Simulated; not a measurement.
# Calculations on SnO

### Relaxation

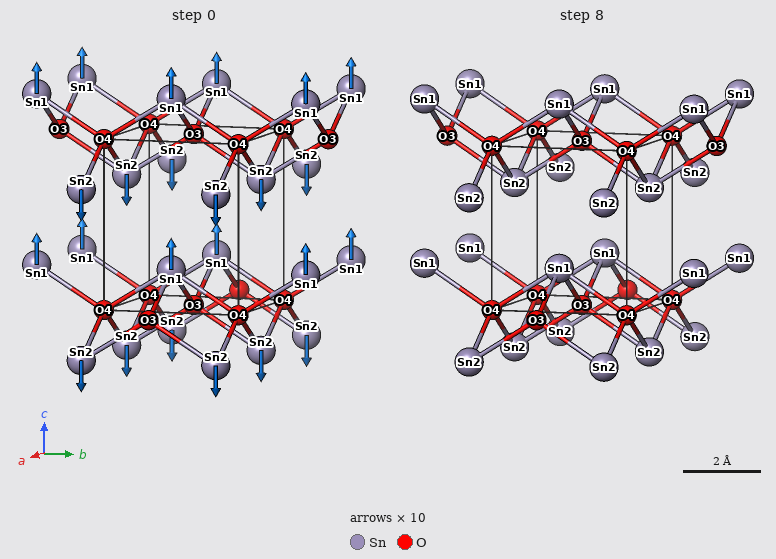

The structure of solid SnO (set up in P4/nmm) before (left) and after (right) a relaxation, at one scale. The blue arrows give the displacements (the part carried along by the change of the cell is left out), 10 times their true length.

A ball-and-stick model of the cell of the calculation, seen slightly off an axis.

Case: relaxed at 12 GPa.

Method: DFT PBE, scalar-relativistic, plane waves, PAW.

The input:
```yaml
crystal:
  lattice:
    - [3.714637642, 0.0, 0.0]
    - [0.0, 3.714637642, 0.0]
    - [0.0, 0.0, 4.5025331864]
  atoms:
    - { symbol: Sn, position: [0.0, 0.5, 0.2502482309] }
    - { symbol: Sn, position: [0.5, 0.0, 0.7497517691] }
    - { symbol: O, position: [0.5, 0.5, 0.0] }
    - { symbol: O, position: [0.0, 0.0, 0.0] }
basis:
  ecutwfc: 420
kpoints:
  mp_grid: { grid: [12, 12, 10] }
hamiltonian:
  xc: pbe
scf:
  occupations: { method: gaussian, width: 0.1 }
output:
  forces: true
  stress: true
  eigenvalues: true
relax:
  adjacent_minimum: "off"
  f_tol: 0.008
  max_steps: 50
  cell: { stress_tol: 0.08, p_target: 12.0 }
```

Launched with:
```bash
dft run input.yaml --threads 1 --pin off --max-ram 2560MiB --backend cpu --events-out ev --progress --plain --runs-dir out
```

### Summarise the run.

The largest moves relative to the cell, 0.085 Å, are those of Sn1 and Sn2. Sn2 goes along −c. O stays in place. The drawn cell changes as follows: a = b 3.715 → 3.722 Å (+0.2 %), c 4.503 → 4.325 Å (−3.9 %); the volume changes by −3.6 %. Near-neighbour distances that change, for instance: Sn1–O3 2.172 → 2.196 Å. The space group stays P4/nmm (No. 129). The energy rises by 16.0 meV per atom in 6 accepted moves (8 points after the start). With the target pressure of 12 GPa, the enthalpy E + pV changes by −25.7 meV per atom. The largest force component goes from 1.2 to 0.00026 eV/Å. The pressure goes from 13.86 to 12.00 GPa. The SCF was repeated twice at an unchanged geometry on a basis and grid sized afresh for the cell, which shifted the energy by 1.3 meV per atom at most. Cost: 98 s on 1 thread of Intel(R) Xeon(R) Platinum 8488C (Sapphire Rapids) (shared host), peak memory 0.54 GiB.

### Relaxation

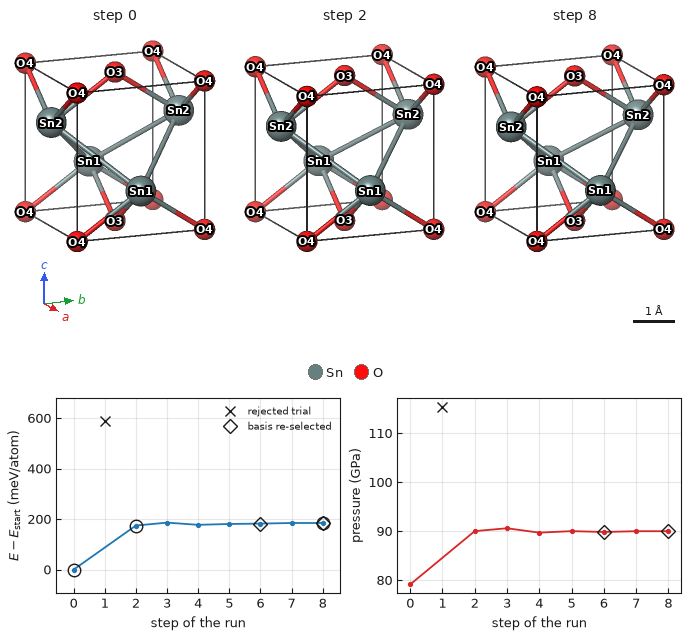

Frames of a relaxation of crystalline SnO (set up in P4/nmm), marked on the history of the run. The picture is a ball-and-stick view of the cell of the calculation, seen slightly off an axis.

Case: relaxed at 90 GPa.

These are results of DFT PBE, scalar-relativistic, plane waves, PAW, not measurements. Settings: plane-wave cutoff 420 eV; k-point mesh 12 × 12 × 12; occupations gaussian; smearing width 0.1 eV; target pressure 90 GPa; no spin polarisation; cell and atoms relaxed; force threshold 0.008 eV/Å; at most 50 steps.

Describe the path.

After 5 accepted moves (8 points after the start) the energy has risen by 185 meV per atom. With the target pressure of 90 GPa, the enthalpy E + pV changes by −25.0 meV per atom. Largest force component: 1.1 eV/Å at the start, 0.00044 eV/Å at the end. Pressure: 79.13 GPa at the start and 90.00 GPa at the end. The line search rejected the trial step at point 1 of the run, counted from 0. The SCF was repeated twice at an unchanged geometry on a basis and grid sized afresh for the cell, which shifted the energy by 1.5 meV per atom at most. The largest moves relative to the cell, 0.043 Å, are those of Sn1 and Sn2. Sn1 goes along +c. O stays in place. The volume changes by −3.4 %, with a = b 3.416 → 3.403 Å (−0.4 %), c 3.795 → 3.695 Å (−2.6 %). Among the contacts that change: Sn1–Sn2 2.857 → 2.783 Å. The space group stays P4/nmm (No. 129). Energy changes below include the shifts from bases selected anew. From step 0 to 2: Sn atoms move most (0.04 Å), volume −3.2 %, energy +175 meV per atom. From step 2 to 8: volume −0.1 %, energy +10.1 meV per atom.

### A change

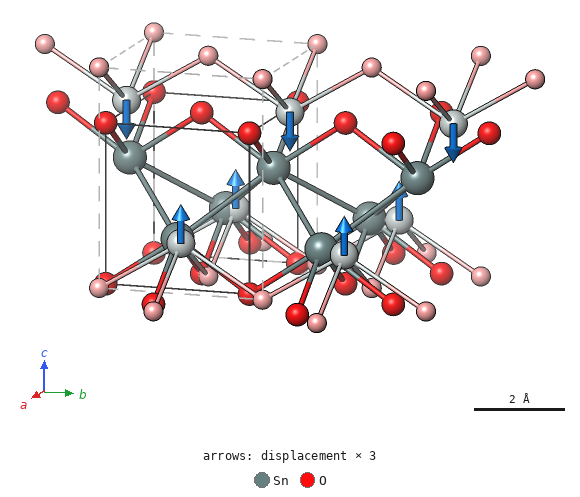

A crystal of SnO (set up in P4/nmm), drawn pale, and a changed version of it, drawn solid. The blue arrows show how the atoms are displaced (without the part that the change of the cell carries along), magnified 3 times. The picture is a ball-and-stick view of the cell of the calculation, repeated 1 × 2 × 1 with one cell outlined, seen slightly off an axis.

Theory: DFT PBE, scalar-relativistic, plane waves, PAW. Settings: plane-wave cutoff 420 eV; occupations gaussian; no spin polarisation. The k-mesh is chosen for each cell (10×10×8, 12×12×12). Smearing widths differ between the runs.

### Describe the change and its computed effect.

The crystal is put under a hydrostatic pressure of 90 GPa. Cell and atoms are relaxed at that pressure. It costs 1163 meV per atom. (The two runs use different k-meshes.) Pressure: 0.0 GPa before, 90.0 GPa after. The drawn cell changes as follows: a = b 3.868 → 3.403 Å (−12.0 %), c 5.066 → 3.695 Å (−27.1 %); the volume changes by −43.5 %. The largest moves relative to the cell, 0.30 Å, are those of Sn atoms. O stays in place. Among the bonded contacts that change: Sn–Sn 3.877 → 2.783 Å, O–Sn 2.255 → 2.053 Å. New contacts form: Sn–Sn (3.88 → 2.78 Å). The space group stays P4/nmm (No. 129).

### Series

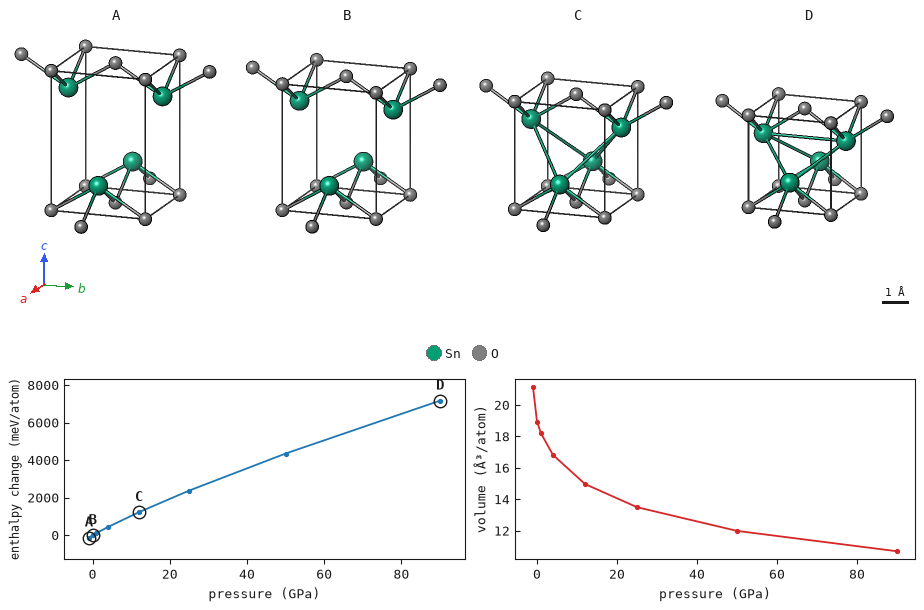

Members of a series of calculations on a crystal of SnO (set up in P4/nmm), marked on the first curve. The picture is a ball-and-stick view of the cell of the calculation, seen slightly off an axis.

All numbers below come from DFT PBE, scalar-relativistic, plane waves, PAW. Settings: plane-wave cutoff 420 eV; occupations gaussian; no spin polarisation. The k-mesh is chosen for each cell (10×10×8, 12×12×10, 12×12×12). Smearing widths differ between the runs.

Describe the series.

The structure is relaxed at several pressures. A (pressure −1.0 GPa): enthalpy change −123 meV/atom, volume 21.15 Å³ per atom. B (pressure 0.0 GPa): enthalpy change 0.0 meV/atom, volume 18.95 Å³ per atom. C (pressure 12.0 GPa): enthalpy change 1229 meV/atom, volume 14.98 Å³ per atom. D (pressure 90.0 GPa): enthalpy change 7174 meV/atom, volume 10.70 Å³ per atom. The rest compares A with D. Cell: a = b 3.885 → 3.403 Å (−12.4 %), c 5.606 → 3.695 Å (−34.1 %). Volume −49.4 %. Near-neighbour distances before and after: Sn–Sn 4.279 → 2.783 Å, Sn–Sn 3.885 → 3.403 Å, Sn–Sn 3.599 → 3.327 Å. New contacts form: Sn–Sn (4.28 → 2.78 Å).
